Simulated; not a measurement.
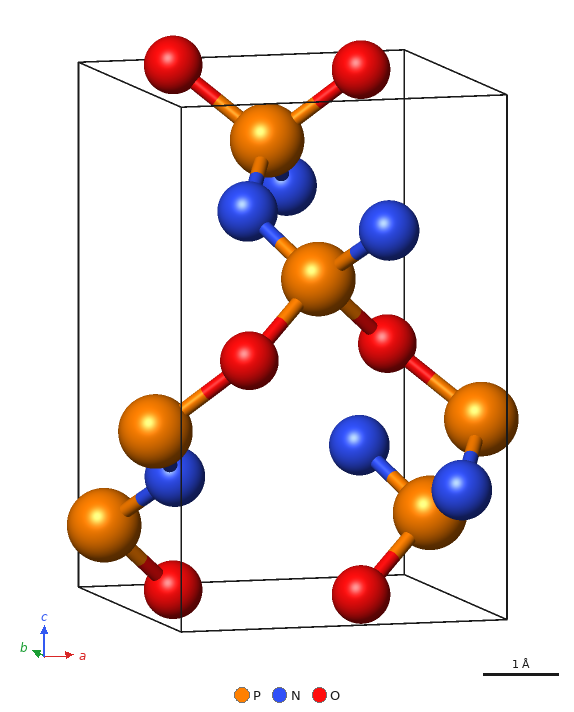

Structure drawing (ball-and-stick), viewed slightly off an axis. One conventional unit cell is framed, with atoms on its boundary repeated.

Edges and angles: a = 4.54 Å, b = 4.85 Å, c = 7.07 Å, α = 90.00°, β = 90.00°, γ = 90.00°.

The bonds drawn are N–P up to 2.06 Å, O–P up to 2.01 Å (cut-off distances).

**Formula?**

PNO. The cell holds 4 P, 4 N, 4 O, counting shared atoms by their share.

**Which Bravais lattice does it have?**

Body-centred orthorhombic.

**Give the space group.**

I2_12_12_1 (No. 24), with P on 4c, N on 4a and O on 4b.

**What does the coordination shell of O look like?**

Each O has two P in a bent arrangement at about 1.6 Å.

Its origin is a structure listed in the Materials Project. The picture shows the end point of a geometry optimisation with DFT PBE, scalar-relativistic, plane waves, PAW.

Run time: the PBE cell relaxation behind this (6 atoms in its input) took 60 s of wall time on 4 threads of Arm Neoverse V1, with a peak memory of 0.51 GiB. The host was shared with other jobs. The program was a development build.
